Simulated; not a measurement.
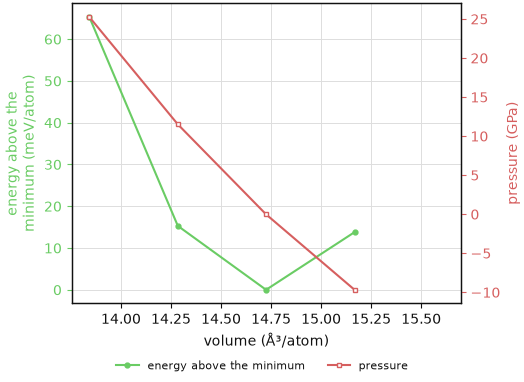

Plotted: energy above the minimum and pressure against volume for Ir₃W, space group P6_3/mmc (No. 194).

Cell as given: a = 5.544 Å, b = 5.544 Å, c = 4.425 Å, α = 90.00°, β = 90.00°, γ = 120.00°; 8 atoms.

Method: third-order Birch-Murnaghan fit to density functional energies at scaled volumes of the given relaxed cell, shape and atoms relaxed at each volume (as far as symmetry leaves them free); energies count from the fitted minimum; plane waves with PAW datasets, Γ-centred k mesh. Level: PBE, no spin polarisation.

```json
{"setting": "wave cutoff", "value": "420 eV"}
{"setting": "k mesh", "value": "12×12×8"}
{"setting": "occupations", "value": "Gaussian"}
{"setting": "smearing width", "value": "0.1 eV"}
```

The point at volume 15.609 Å³/atom is left out of the plot. What does the calculation give there?

```
volume (Å³/atom)  energy above the minimum (meV/atom)  pressure (GPa)
          15.609                                 52.1          -17.75
```

Wall time of the runs with 8 atoms in the input, where recorded: PBE cell relaxation, 2.2 min; PBE fixed-volume relaxation (4 runs), 2.1 to 2.7 min each. They ran on one thread of Intel Xeon Platinum 8488C (Sapphire Rapids). This isn't a like-for-like benchmark. The hosts were shared, and the program was a development build.
